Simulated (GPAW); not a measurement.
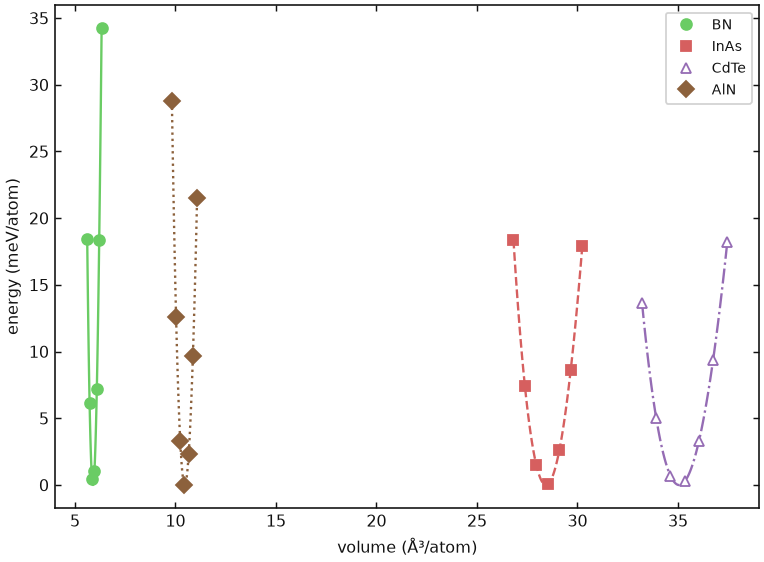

Plotted: energy against volume, with one curve for each compound, for AlN, BN, CdTe and InAs (all in space group P6_3mc (No. 186)).

How it was computed, with GPAW 26.7.0: PAW DFT in plane waves, on a grid or in atomic orbitals, no spin polarisation; energies at scaled volumes of the given cell, shape and fractions fixed, counted from the fit's minimum, third-order Birch-Murnaghan fit. Level: r2SCAN.

occupations Fermi–Dirac; smearing width 0.05 eV; potentials GPAW PAW data sets (gpaw data 1.2.1).

Settings that differ: BN: wave cutoff 800 eV, k mesh 10×10×5; InAs: wave cutoff 600 eV, k mesh 6×6×3; CdTe: wave cutoff 600 eV, k mesh 6×6×3; AlN: wave cutoff 800 eV, k mesh 8×8×5.

Tabulate the plotted points.

BN:
```tsv
volume (Å³/atom)	energy (meV/atom)
5.6110	18.42
5.7303	6.11
5.8497	0.46
5.9691	1.03
6.0885	7.17
6.2079	18.36
6.3273	34.24
```

InAs:
```tsv
volume (Å³/atom)	energy (meV/atom)
26.82	18.39
27.39	7.39
27.96	1.48
28.53	0.06
29.10	2.61
29.67	8.65
30.24	17.88
```

CdTe:
```tsv
volume (Å³/atom)	energy (meV/atom)
33.21	13.63
33.92	5.00
34.63	0.70
35.33	0.26
36.04	3.27
36.75	9.36
37.45	18.19
```

AlN:
```tsv
volume (Å³/atom)	energy (meV/atom)
9.82	28.79
10.03	12.60
10.24	3.27
10.45	0.01
10.66	2.30
10.87	9.69
11.08	21.51
```

Caveats: the fit and the printed pressures may not fully agree, or the minimum may lie near the end of the range; the atomic fractions, and in a volume scan the shape, are frozen while scaling, which makes layered, chain and framework solids too stiff.

Run times: 4 timed runs behind this (r2SCAN equation of state; inputs of 4 atoms) took 2.4 to 7.8 min of wall time each, on 1 to 4 threads or MPI ranks of Arm Neoverse V2. The hosts were shared, so the times are rough.
